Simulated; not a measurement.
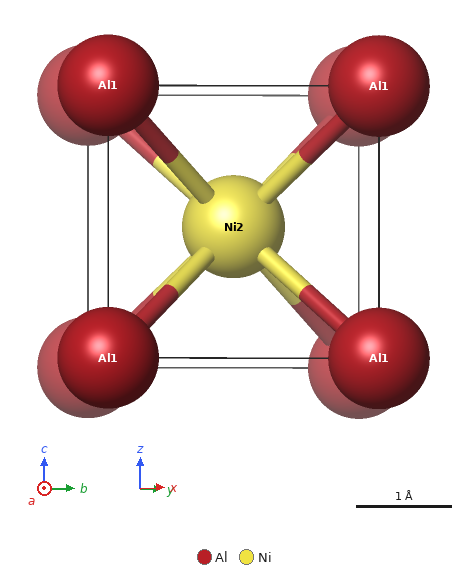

A scan of a crystal of AlNi (P4/mmm): Al1 (one in each cell of 2 atoms) is moved over the plane of the Cartesian directions [1 1 0] and z, all else fixed. The picture shows the reference cell. Style: ball-and-stick. Shown: the cell of the calculation, nearly along the normal of the scanned plane.

Theory: DFT PBEsol, scalar-relativistic, plane waves, PAW. Set-up: plane-wave cutoff 420 eV; k-point mesh 20 × 20 × 20; occupations gaussian; smearing width 0.15 eV; no spin polarisation. Energies (free energies at the smearing named) are counted from the relaxed crystal.

Input file:
```yaml
crystal:
  lattice:
    - [2.0213280871, -2.0213497883, 0.0]
    - [2.0213280871, 2.0213497883, 0.0]
    - [0.0, 0.0, 2.8694088109]
  atoms:
    - { symbol: Al, position: [0.0, 0.0, 0.0] }
    - { symbol: Ni, position: [0.5, 0.5, 0.5] }
basis:
  ecutwfc: 420
kpoints:
  mp_grid: { grid: [20, 20, 20] }
hamiltonian:
  xc: pbesol
scf:
  occupations: { method: gaussian, width: 0.15 }
output:
  forces: true
  stress: true
  eigenvalues: true
```

Launched with:
```bash
dft run input.yaml --threads 2 --pin off --max-ram 5120MiB --backend cpu --events-out ev --progress --plain --runs-dir out
```

Q: Predict the energy profile on a grid with rows −0.20, −0.10, 0.00, 0.10, 0.20 and columns −0.20, −0.10, 0.00, 0.10, 0.20 (displacement along [1 1 0] (Å); displacement along z (Å)).

A: Rows: displacement along [1 1 0] (Å); columns: displacement along z (Å); values in meV/cell.

|  | −0.20 | −0.10 | 0.00 | 0.10 | 0.20 |
| --- | --- | --- | --- | --- | --- |
| −0.20 | 265.2 | 159.4 | 124.1 | 159.4 | 265.2 |
| −0.10 | 159.6 | 63.2 | 31.0 | 63.2 | 159.6 |
| 0.00 | 124.4 | 31.1 | 0.0 | 31.1 | 124.4 |
| 0.10 | 159.6 | 63.2 | 31.0 | 63.2 | 159.6 |
| 0.20 | 265.2 | 159.4 | 124.1 | 159.4 | 265.2 |

In pairs of (displacement along [1 1 0] (Å); displacement along z (Å)): the lowest computed point lies at (0.00, 0.00) (0.0 meV/cell), the highest at (−0.20, −0.20), (0.20, 0.20), (0.20, −0.20), (−0.20, 0.20) (265.2 meV/cell).  Over the ranges scanned the energy rises by about as much along both axes.

As a map, interpolated between the computed points (dots):

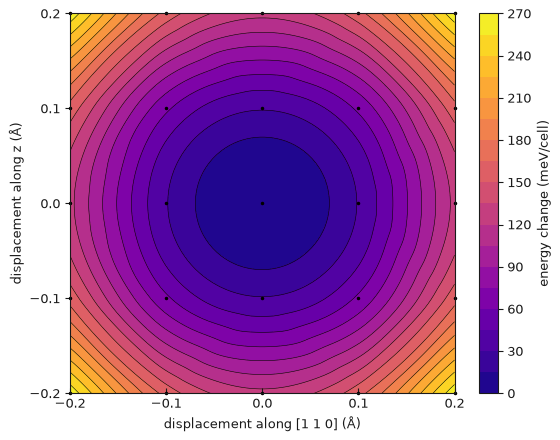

Limits of the set-up: an element that often carries a moment was run without spin polarisation.

Timing: 8 of the runs behind this (PBEsol single point; inputs of 2 atoms) needed 14 to 64 s of wall time each (median 39 s), on 2 threads of Arm Neoverse V2. The hosts were shared with other jobs. The program was a development build.
